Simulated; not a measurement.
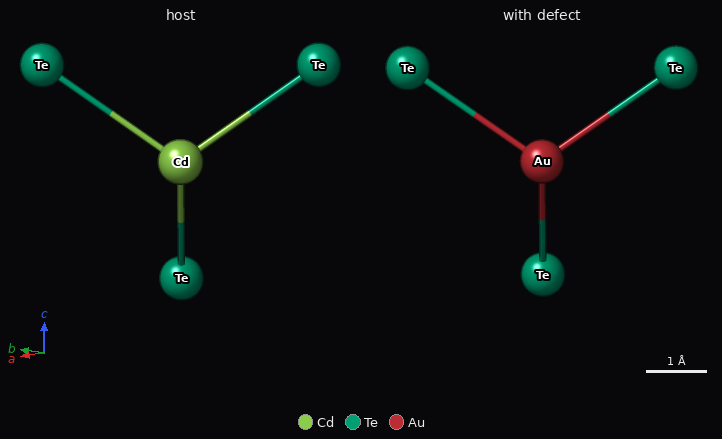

Left: perfect CdTe. Right: the same region with one point defect, after relaxing the atoms in a supercell of 32 sites. A ball-and-stick model of the atoms within 4.6 Å of one point, in a slice 4.2 Å thick across the line of sight, seen from a free direction.

These are results of DFT PBE, scalar-relativistic, plane waves, PAW, not measurements. (plane-wave cutoff 420 eV; k-point mesh 2 × 2 × 2; occupations gaussian; smearing width 0.01 eV; mesh shifted by (0.5, 0.5, 0.5); no spin polarisation) The cell is small and the k-mesh coarse, so the numbers are rough. A uniform background neutralises the charged cell. The axes drawn are those of the host's conventional cell.

> What kind of defect was made?

A cadmium atom is replaced by gold.

The charge state of the cell is −1.

> What does the relaxation do around it?

In the host the Cd atom has 4 Te at 2.87 Å; the Au atom ends with 4 Te at 2.78 Å. Of the host's atoms, a tellurium atom moves furthest from its site, by 0.09 Å.

Wall times with 32 atoms in the input, where recorded: PBE single point, 31 s; PBE relaxation, 5.3 min. They ran on 4 threads of Intel Xeon at 2.7 GHz. The times give a sense of scale, and aren't a controlled comparison. The machines were shared, so the times are rough. The program was a development build.
